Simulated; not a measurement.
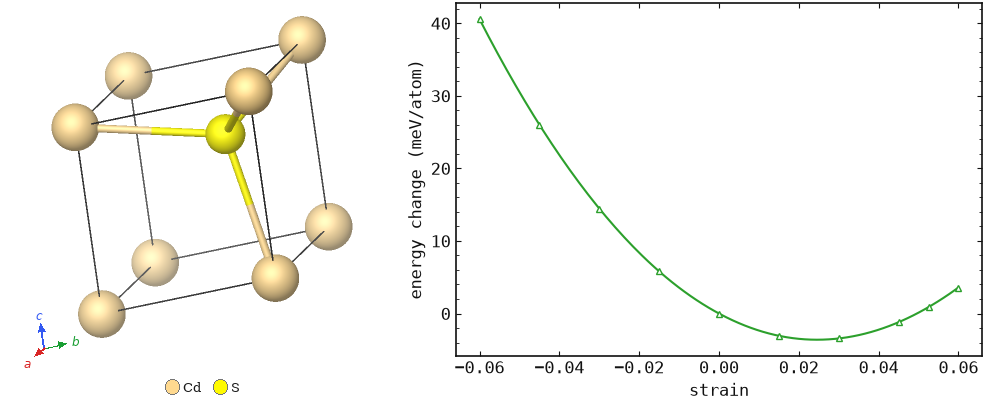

The plot gives the computed energy change against strain for CdS, space group F-43m (No. 216). The cell is drawn beside the plot.

Starting cell:
```yaml
crystal:
  lattice:
    - [0.00000, 2.91000, 2.91000]
    - [2.91000, 0.00000, 2.91000]
    - [2.91000, 2.91000, 0.00000]
  atoms:
    - { symbol: Cd, position: [0.00000, 0.00000, 0.00000] }
    - { symbol: S, position: [0.75000, 0.75000, 0.75000] }
```

Method: homogeneous strain of a crystal along one Voigt pattern with engineering shear, fractional coordinates fixed, by plane-wave density functional theory with PAW datasets, free energies less that of the undisturbed cell, pressure positive in compression; scalar-relativistic. Level: r2SCAN, no spin polarisation.

wave cutoff 500 eV; k mesh 8×8×8; occupations Gaussian; smearing width 0.05 eV; k shift (0, 0, 0) (mesh steps); start as given; strain pattern (0, 1, 0, 0, 0, 0) (xx yy zz yz xz xy with engineering shear).

From this curve and the settings, what does the calculation give for the tensile stress summed over the strain pattern, pressure and gap on the k mesh at the same points?

The tensile stress summed over the strain pattern rises from −6.957 GPa at strain −0.0600 to 2.610 GPa at 0.0600, and changes sign near 0.025. The pressure falls from 6.645 GPa at strain −0.0600 to −1.712 GPa at 0.0600, and changes sign near 0.030. The gap on the k mesh stays open and runs from 1.629 eV at strain −0.0600 to 1.407 eV at 0.0600.

```csv
strain,tensile stress summed over the strain pattern (GPa),pressure (GPa),gap on the k mesh (eV)
-0.0600,-6.957,6.645,1.629
-0.0450,-5.650,5.346,1.622
-0.0300,-4.375,4.129,1.617
-0.0150,-3.131,2.988,1.614
0.0000,-1.919,1.919,1.611
0.0150,-0.738,0.918,1.561
0.0300,0.410,-0.019,1.511
0.0450,1.527,-0.894,1.459
0.0525,2.073,-1.310,1.433
0.0600,2.610,-1.712,1.407
```

Limits of the calculation: reference crystal is not relaxed.

Time and hardware: 10 of the runs behind this (r2SCAN single point; inputs of 2 atoms) needed 6.2 to 15 s of wall time each (median 12 s), on one thread of Arm Neoverse V1. Launch command: `dft run input.yaml --threads 1 --pin off --max-ram 2560MiB --backend cpu --events-out ev --progress --plain --runs-dir out`. The hosts were shared, so the times are rough. The program was a development build.
